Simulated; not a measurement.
Input file:

```
crystal:
  lattice:
    - [3.6299990406, 0.0, 0.0]
    - [-1.8149995203, 3.1436713848, 0.0]
    - [0.0, 0.0, 5.85]
  atoms:
    - { symbol: Zr, position: [0.0, 0.0, 0.0] }
    - { symbol: S, position: [0.3472501823, 0.6945003647, 0.2492] }
    - { symbol: S, position: [0.6805835157, 0.3611670314, 0.7508] }
basis:
  ecutwfc: 420
kpoints:
  mp_grid: { grid: [12, 12, 6] }
hamiltonian:
  xc: pbesol
scf:
  occupations: { method: gaussian, width: 0.05 }
output:
  forces: true
  stress: true
  eigenvalues: true
  write_density: true
  write_potential: true
  elf: true
  volumetric_format: npy
```

Command:

```sh
dft run input.yaml --threads 1 --pin off --max-ram 2560MiB --backend cpu --events-out ev --progress --plain --runs-dir out
```

Below, planes, directions and counts refer to the conventional cell (a = 6.29 Å, b = 3.63 Å, c = 5.85 Å, α = 90.00°, β = 90.00°, γ = 90.00°).

Space group Cm; changed on purpose from its base cell (all S atoms moved +0.087 Å, as atom 2 along Cartesian [0 1 0]); not relaxed (largest force 0.3 eV/Å).

Level of theory: DFT PBEsol, scalar-relativistic, plane waves, PAW.

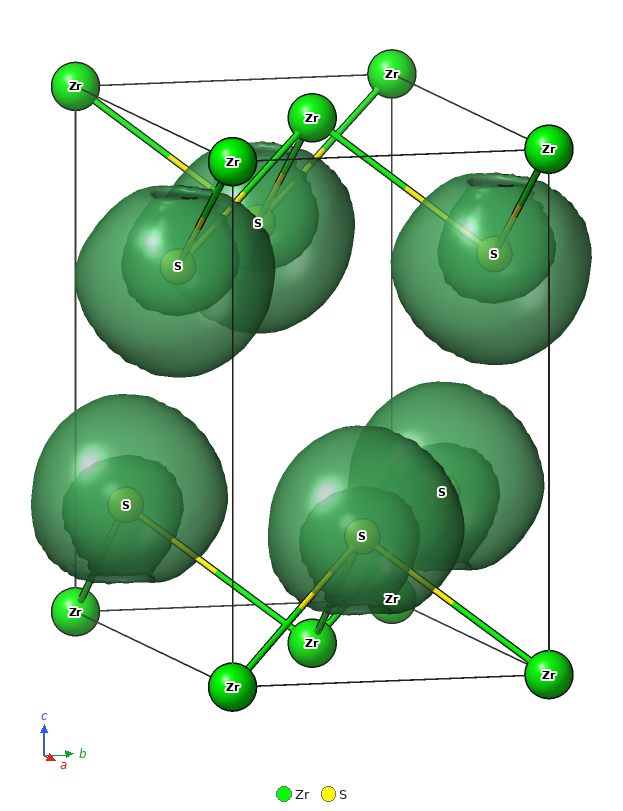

ZrS$_{2}$. Isosurface of the electron localisation function at 0.8 (green), seen slightly off an axis. Only the valence region is drawn (cores and ρ < 0.01 e/Å³ removed). Sticks mark near contacts.

Where are the electrons localised?

The surface consists of four regions wrapped around S (the valence shell of each), counted in one cell of 6 atoms. Regions shared between cells count once. Profiles from the grid: Zr–S (2.48 Å): the ELF peaks at about 0.85 in the valence shell of S, 0.8 Å from its nucleus, and is about 0.40 at the midpoint. Zr–S (2.59 Å): the ELF peaks at about 0.85 in the valence shell of S, 0.8 Å from its nucleus, and is about 0.35 at the midpoint.

Time and hardware: the PBEsol single point behind this (3 atoms in its input) took 51 s of wall time on one thread of Intel Xeon at 2.5 GHz (Skylake/Cascade Lake), with a peak memory of 0.56 GiB. The host was shared, so the time is rough. The program was a development build.
